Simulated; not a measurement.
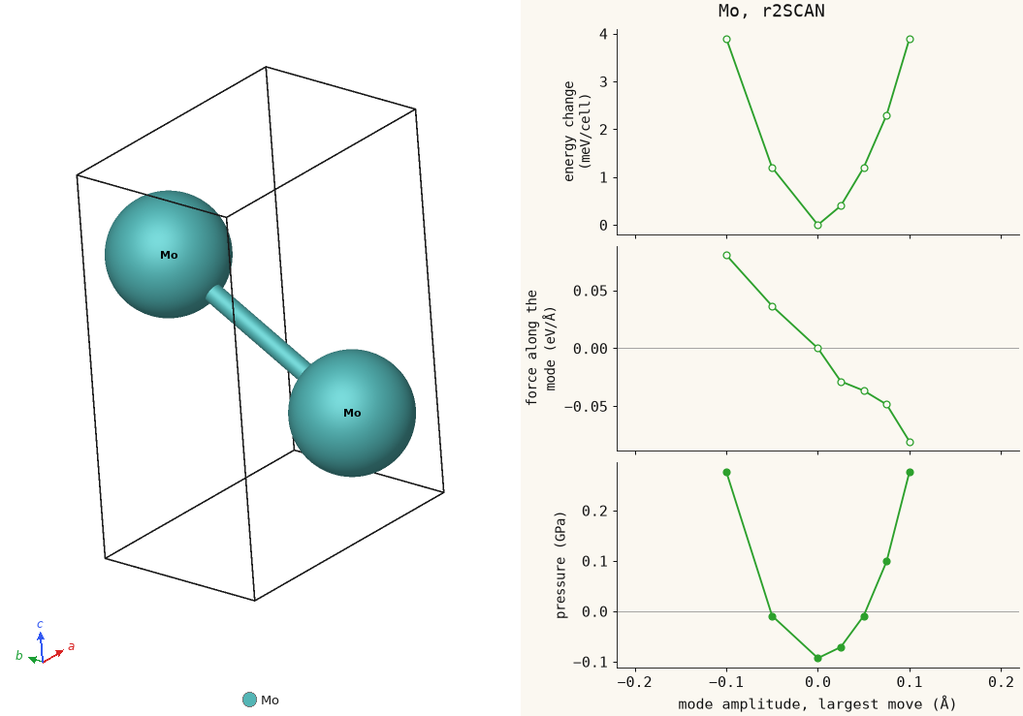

Plotted: energy change, force along the mode and pressure against mode amplitude for Mo, space group P6/mmm (No. 191). The cell is drawn beside the plot.

Starting cell:
```yaml
crystal:
  lattice:
    - [2.74882, 0.00000, 0.00000]
    - [1.37441, -2.38055, -2.53390]
    - [1.37441, 2.38055, -2.53390]
  atoms:
    - { symbol: Mo, position: [0.25000, 0.75000, 0.75000] }
    - { symbol: Mo, position: [0.75000, 0.25000, 0.25000] }
```

Displacement pattern for amplitude 1 (x, y, z for each atom, in the order of the cell):
| atom | x | y | z |
| --- | --- | --- | --- |
| Mo1 | −1.00 | 0.00 | 0.00 |
| Mo2 | 1.00 | 0.00 | 0.00 |

Method: a normal mode of the cell frozen into a crystal at growing amplitude, by plane-wave density functional theory with PAW datasets, free energies less that of the undisturbed cell, pressure positive in compression; scalar-relativistic. Level: r2SCAN, no spin polarisation.

```tsv
setting	value
wave cutoff	500 eV
k mesh	24×24×24
occupations	Gaussian
smearing width	0.15 eV
k shift	(0, 0, 0) (mesh steps)
start	relaxed
```

The points at mode amplitude −0.15, −0.05, 0.1 and 0.2 follow from computed ones by symmetry.

The points at mode amplitude −0.200 Å, −0.150 Å, 0.125 Å, 0.150 Å, 0.175 Å and 0.200 Å are left out of the plot. What values does the calculation give there?

```csv
"mode amplitude, largest move (Å)",energy change (meV/cell),force along the mode (eV/Å),pressure (GPa)
-0.200,11.4,0.0136,1.504
-0.150,8.6,0.0858,0.840
0.125,6.2,-0.0998,0.527
0.150,8.6,-0.0858,0.840
0.175,10.4,-0.0594,1.180
0.200,11.4,-0.0136,1.504
```

Run times: 9 of the runs behind this (r2SCAN single point; inputs of 2 atoms) took 26 to 35 s of wall time each (median 27 s), on 2 threads of Intel Xeon 6975P-C (Granite Rapids). Launch command: `dft run input.yaml --threads 2 --pin off --max-ram 5120MiB --backend cpu --events-out ev --progress --plain --runs-dir out`. The hosts were shared with other jobs. The program was a development build.
